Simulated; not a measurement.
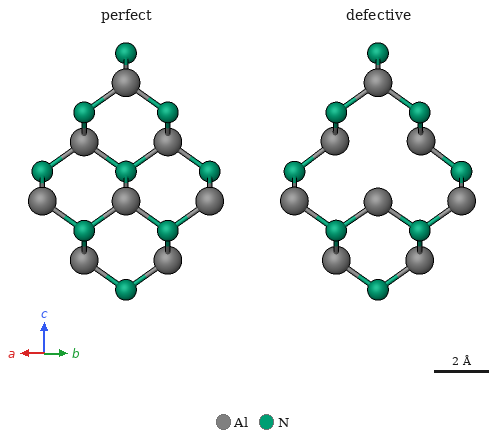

Left: perfect AlN. Right: the same region with one point defect, after relaxing the atoms in a supercell of 32 sites. A ball-and-stick model of the atoms within 4.6 Å of one point, in a slice 5.0 Å thick across the line of sight, seen along [110].

Theory: DFT PBE, scalar-relativistic, plane waves, PAW. Set-up: plane-wave cutoff 420 eV; k-point mesh 2 × 2 × 2; occupations gaussian; smearing width 0.01 eV; no spin polarisation. The cell is small and the k-mesh coarse, so the numbers are rough. A uniform background neutralises the charged cell. The axes drawn are those of the host's conventional cell.

> What kind of defect was made?

A nitrogen atom is taken out (a vacancy).

The charge state of the cell is +1.

> How does the lattice respond?

Around the empty N site the host had 4 Al at 1.91 Å; after relaxation the nearest atoms are 4 Al at 1.96 Å. Of the host's atoms, an aluminium atom moves furthest from its site, by 0.06 Å.

Wall times, where recorded: PBE single point (32 atoms), 1.2 s; PBE relaxation (31 atoms), 4.9 s. They ran on 4 threads of Arm Neoverse V2. This isn't a like-for-like benchmark. The machines were shared, so the times are rough. The program was a development build.
